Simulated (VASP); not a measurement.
**Energy of YTl along an even scaling of the cell**

System: YTl (Pm-3m, 2 atoms in the cell).
Method: Kohn-Sham DFT of a periodic cell, PBE, VASP PAW PBE potentials, recommended, no spin polarisation (VASP 6.6.1).

The 7 runs differ only in the geometry, by an even scaling of the cell at fixed fractional positions. The structure derives from an entry of the Crystallography Open Database.

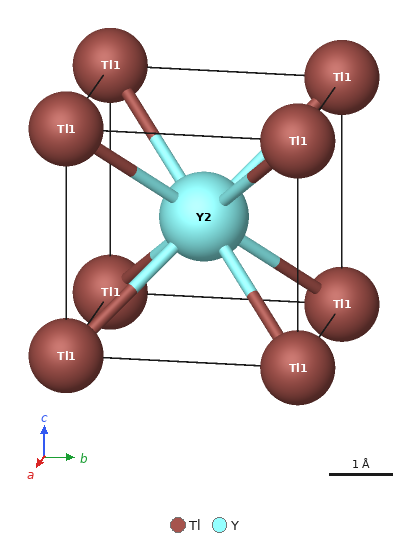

Figure 1. The structure of run 4 (ball-and-stick view of the cell of the calculation, seen slightly off an axis; atoms are numbered from 1 in the order of the input).

### INCAR of run 4
```
PREC     = Accurate       # precision mode
ENCUT    = 520            # plane-wave cutoff, eV
EDIFF    = 1E-7           # SCF threshold, eV
ISMEAR   = -1             # smearing method
SIGMA    = 0.05           # smearing width, eV
LREAL    = False          # projectors in reciprocal space
LASPH    = True           # aspherical terms in the spheres
NELM     = 100            # most SCF steps
ALGO     = Normal         # electronic algorithm
ISIF     = 2              # what is computed and relaxed
LWAVE    = False          # write WAVECAR
LCHARG   = False          # write CHGCAR
GGA      = PE             # functional
NBANDS   = 19             # bands
```

### KPOINTS of run 4
```
regular mesh
0
Gamma
  7 7 7
```

### POSCAR of run 4
```
YTl
1.0
    3.7510000000      0.0000000000      0.0000000000
    0.0000000000      3.7510000000      0.0000000000
    0.0000000000      0.0000000000      3.7510000000
Tl Y
1 1
Direct
    0.0000000000      0.0000000000      0.0000000000
    0.5000000000      0.5000000000      0.5000000000
```

Command:
```bash
cat potpaw_PBE.64/Tl_d/POTCAR potpaw_PBE.64/Y_sv/POTCAR > POTCAR
mpirun -np 1 vasp_std > vasp.out
```

Run 2 has the same physical settings and fractional positions; its lattice vectors (Å) are:
```
   3.700305    0.000000    0.000000
   0.000000    3.700305    0.000000
   0.000000    0.000000    3.700305
```

### Results, with one run withheld

```csv
run,volume per atom (Å³),"free energy per atom, from the lowest run given (meV)",pressure (GPa)
1,24.805,52.74,6.90
2,25.333,?,?
3,25.861,17.90,3.69
4,26.388,7.86,2.34
5,26.916,2.02,1.12
6,27.444,0.00,0.03
7,27.972,1.39,−0.96
```

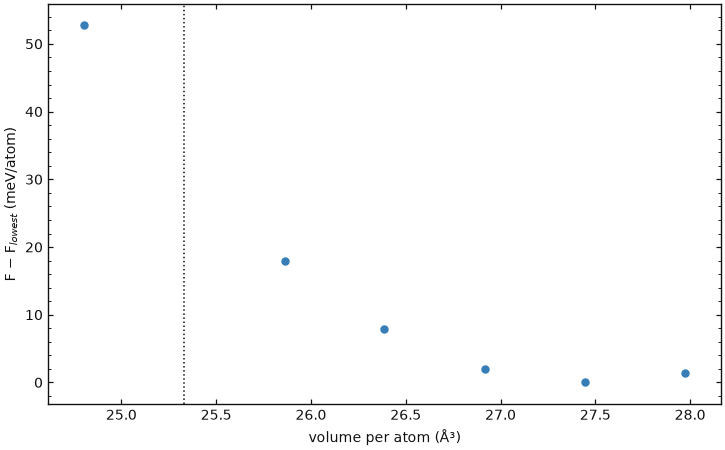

Figure 2. Free energy per atom of the runs given; the dotted line marks run 2.

Estimate the energy of run 2 from the others.

A cubic polynomial in V^(−2/3) (the Birch–Murnaghan form), fitted to the 6 runs given, misses them by under 0.01 meV per atom. With x = V^(−2/3) − 0.11242 Å⁻², it reads F = 5.8914 + 4527.4 x + 8.7407e+05 x² + 2.2706e+06 x³ (meV per atom). At run 2 it gives 32.69 meV per atom, and the run itself gives 32.69. The slope of the fit gives a pressure −dF/dV of 5.26 GPa there, and the run prints 5.20 GPa. The two needn't agree exactly: the fit is approximate, and the printed stress carries an error of its own. The fit has its minimum at 27.484 Å³ per atom, where V d²F/dV² gives 53.5 GPa: the bulk modulus at this level, since symmetry fixes the shape and the positions.

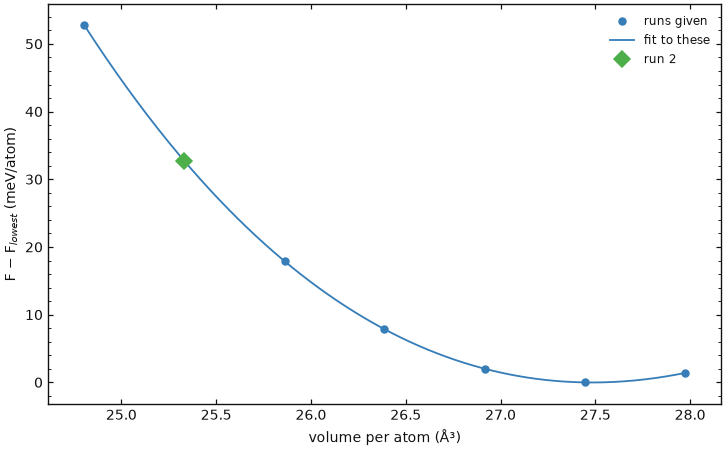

Figure 3. The fit and the withheld run.

### OSZICAR and lines of OUTCAR (run 2)
```
N       E                     dE             d eps       ncg     rms          rms(c)
DAV:   1     0.108374361174E+03    0.10837E+03   -0.12781E+04   768   0.121E+03
DAV:   2    -0.447450877048E+01   -0.11285E+03   -0.11110E+03   847   0.278E+02
DAV:   3    -0.966024846083E+01   -0.51857E+01   -0.50906E+01  1260   0.403E+01
DAV:   4    -0.976993253513E+01   -0.10968E+00   -0.10954E+00   909   0.483E+00
DAV:   5    -0.977163764492E+01   -0.17051E-02   -0.17050E-02   919   0.527E-01    0.266E+01
DAV:   6    -0.939730450095E+01    0.37433E+00   -0.44624E-01   808   0.424E+00    0.169E+01
DAV:   7    -0.934814587150E+01    0.49159E-01   -0.54711E-01   999   0.466E+00    0.236E+00
DAV:   8    -0.933371816399E+01    0.14428E-01   -0.91841E-02   817   0.188E+00    0.607E-01
DAV:   9    -0.933333649357E+01    0.38167E-03   -0.38197E-03   850   0.371E-01    0.102E-01
DAV:  10    -0.933335925600E+01   -0.22762E-04   -0.17187E-04   866   0.102E-01    0.534E-02
DAV:  11    -0.933336045725E+01   -0.12012E-05   -0.88612E-06   890   0.227E-02    0.158E-02
DAV:  12    -0.933336019748E+01    0.25977E-06   -0.66476E-07   865   0.542E-03    0.324E-03
DAV:  13    -0.933336064633E+01   -0.44886E-06   -0.12579E-07   715   0.263E-03    0.613E-04
DAV:  14    -0.933336058752E+01    0.58810E-07   -0.72779E-09   431   0.691E-04
   1 F= -.93333606E+01 E0= -.93278029E+01  d E =-.111154E-01
[... from OUTCAR:]
  free energy    TOTEN  =        -9.33336059 eV
  energy without entropy =       -9.32224522  energy(sigma->0) =       -9.32780290
 E-fermi :   6.5007     XC(G=0): -10.6765     alpha+bet :-12.6945
  free  energy   TOTEN  =        -9.3333605875 eV
  energy  without entropy=       -9.3222452193  energy(sigma->0) =       -9.32780290
```

Notes: Spin–orbit coupling is left out, which matters for Tl.

Wall times with 2 atoms in the input: PBE single point, 33 s; PBE equation of state (6 runs), 29 to 41 s each. They ran on one MPI rank of AMD EPYC 7R43 (Zen 3). Each time covers all that its run computed. The hosts were shared with other jobs.
